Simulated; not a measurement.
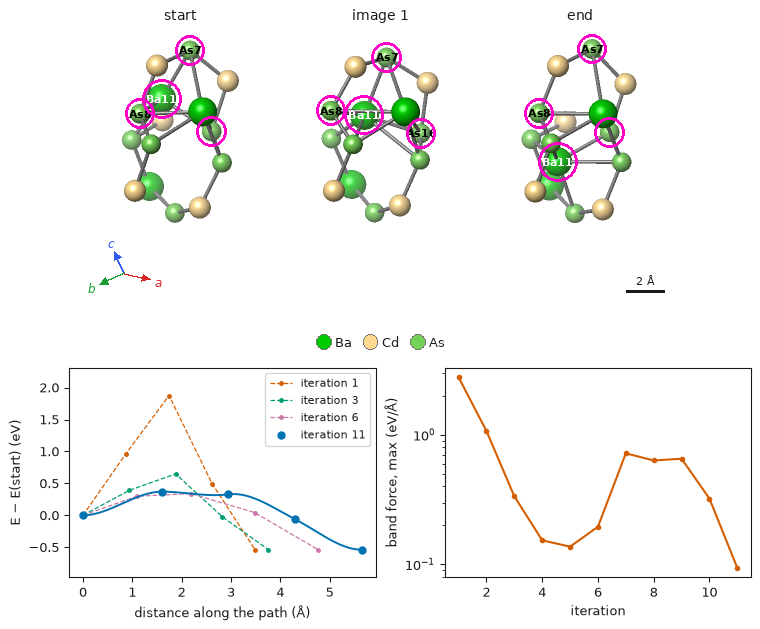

A nudged-elastic-band calculation for a defect cell of composition Ba₅Cd₄As₈ with a Ba vacancy (17 atoms in the cell). Images are numbered from 0 (start) to 4 (end). The plot follows the band through its iterations. The picture is a ball-and-stick view of the atoms within 4.8 Å of the middle of the path, seen from a free direction. The atoms that move most are ringed. Bonds to atoms that aren't drawn are left out.

All numbers below come from DFT, PAW plane waves, PBE. Settings: plane-wave cutoff 420 eV; k-point mesh 2 × 2 × 2; Fermi-Dirac smearing 0.05 eV; 3 movable images; climbing image; force threshold 0.1 eV/Å; iteration limit 40.

### How did the profile develop, and is the result final?

The run is converged, with reservations. The band converged in 11 iterations. The largest component of the band force went from 2.8 to 0.094 eV/Å. The climbing image converged on the top of the path. Its curvatures weren't checked. The force threshold of 0.1 eV/Å is loose, so the barrier is approximate. The first iteration put the highest image at 1.88 eV. The energy climbs by 0.37 eV to image 1 and then falls by 0.91 eV, so the end point sits at −0.54 eV.

Limits of the set-up: the periodic images lie only 7.2 Å apart, so the values are limited by the cell's size.

The run took 8.1 min on 4 threads of Arm Neoverse V2 (shared host), peak memory 3.1 GiB.
